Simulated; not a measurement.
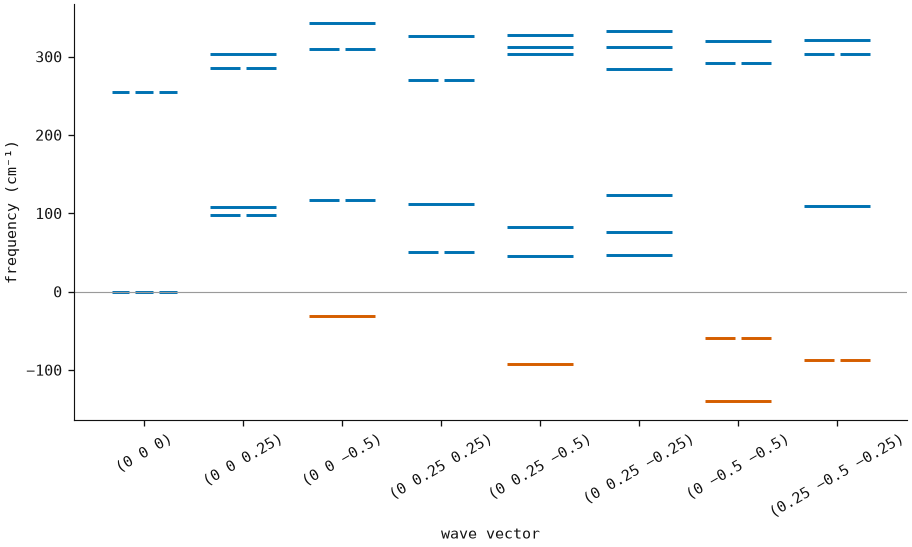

The plot gives the computed phonon frequencies at several wave vectors (in fractions of the reciprocal vectors of the given cell) for ZrS, space group Fm-3m (No. 225). Imaginary frequencies are drawn as negative.

Starting cell:
```
CELL_PARAMETERS angstrom
0.00000 2.58507 2.58507
2.58507 0.00000 2.58507
2.58507 2.58507 0.00000
ATOMIC_POSITIONS crystal
Zr 0.00000 0.00000 0.00000
S 0.50000 0.50000 0.50000
```

How it was computed, with an electronic-structure code: harmonic phonon frequencies at the irreducible points of a q mesh with atoms at rest in the given cell, q in fractions of the reciprocal cell vectors, no long-range term at q = 0, imaginary frequencies are negative, the first points where there are many; plane waves with PAW datasets. Level: LDA, no spin polarisation.

wave cutoff 420 eV; k mesh 16×16×16; occupations Fermi–Dirac; smearing width 0.15 eV; volume relative to the relaxed cell 1.02; phonon method linear response; q mesh 4×4×4.

Question: What do the frequencies say about stability?

Answer: Imaginary modes appear at (0 0 −0.5), (0 0.25 −0.5), (0 −0.5 −0.5) and (0.25 −0.5 −0.25), the softest at 139.8i cm⁻¹, so the structure is dynamically unstable.

Question: What is the highest frequency?

Answer: The highest mode among the wave vectors computed lies at 343.1 cm⁻¹, at (0 0 −0.5).

Caveats: metal sensitive to the k mesh; vibrations at or below zero.

Time and hardware: the LDA phonon run behind this took 25 min of wall time on 2 threads of Intel Xeon at 2.5 GHz (Skylake/Cascade Lake), with a peak memory of 4 GiB. Command: `dft run input.yaml --threads 2 --pin off --max-ram 6144MiB --backend cpu --events-out ev --progress --plain --runs-dir out`. The host was shared with other jobs. The program was a development build.
